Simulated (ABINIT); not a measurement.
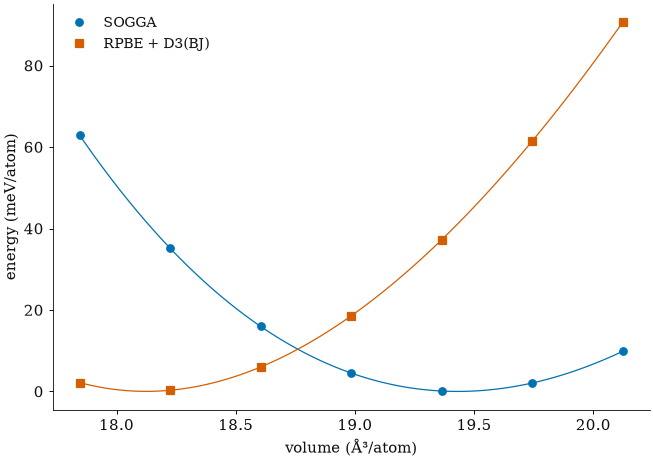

Energy against volume, with one curve for each functional, for TaS₂ (space group P-3m1).

The fitted equilibrium volumes, smallest first, are RPBE + D3(BJ) 18.124, SOGGA 19.431 Å³/atom. The fitted bulk moduli, smallest first, are SOGGA 135.5, RPBE + D3(BJ) 157.4 GPa.

How it was computed, with ABINIT 10.8.3: plane-wave DFT, no spin polarisation; energies at scaled volumes of the given cell, shape and fractions fixed, counted from the fit's minimum, third-order Birch-Murnaghan fit. All runs: no spin polarisation.

```tsv
setting	value
k mesh	9×9×5
occupations	Fermi–Dirac
smearing width	0.05 eV
potentials	JTH PAW PBE v2.0
wave cutoff	544.2 eV
```

Keep in mind: pressures at fixed basis lie under the slope of the energies; shape and atomic fractions are frozen while scaling, which makes layered, chain and framework solids too stiff.

Time and hardware: of two timed runs behind this (inputs of 3 atoms), the shorter needed 6.3 min of wall time and the longer 6.6 min, on one thread of Arm Neoverse V1 or Arm Neoverse V2. The hosts were shared with other jobs, which can slow a run.
